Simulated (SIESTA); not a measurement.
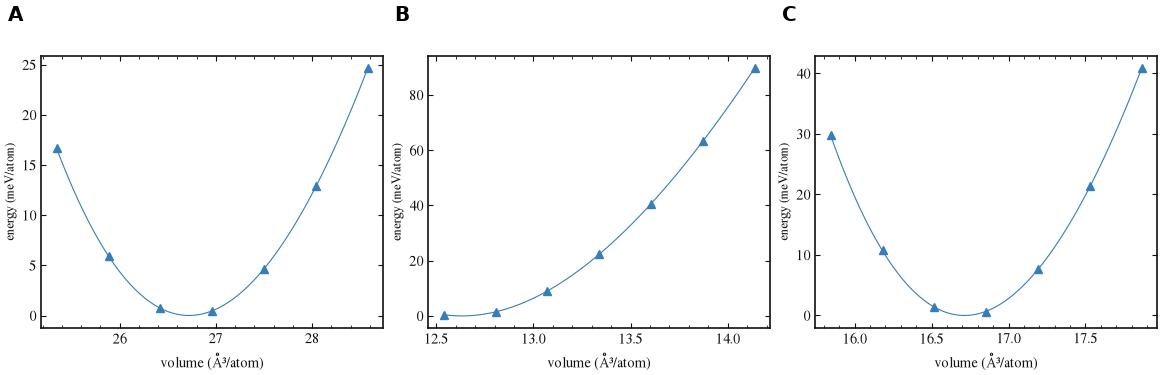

Each panel shows the energy against volume for one of these solids: Au, Fm-3m (No. 225); CuPd, Pm-3m (No. 221); Sb, I4/mmm (No. 139).

Method: DFT in numerical atomic orbitals with pseudopotentials, no spin polarisation; energies at scaled volumes of the given cell, shape and fractions fixed, counted from the fit's minimum, third-order Birch-Murnaghan fit (SIESTA 5.4.2). Level: LDA.

Q: Which panel belongs to which solid?

A: A is Sb (energy from 0.46 meV/atom to 24.68 meV/atom, V0 26.72 Å³/atom, B0 68.7 GPa); B is CuPd (energy from 0.45 meV/atom to 89.76 meV/atom, V0 12.63 Å³/atom, B0 203 GPa); C is Au (energy from 0.54 meV/atom to 40.84 meV/atom, V0 16.71 Å³/atom, B0 189 GPa).

For Au, limits of the calculation: mulliken charges of long orbitals; short basis over semicore shells; spin-orbit coupling left out, heavy elements.

For CuPd, limits of the calculation: mulliken charges of long orbitals; short basis over semicore shells.

For Sb, limits of the calculation: mulliken charges of long orbitals; the atomic fractions, and in a volume scan the shape, are frozen while scaling, which makes layered, chain and framework solids too stiff.

Time and hardware: 3 timed runs behind this (LDA equation of state) took 1.7 to 13 min of wall time each, on one thread of AMD EPYC 7R43 (Zen 3) or Arm Neoverse V2. The hosts were shared with other jobs.
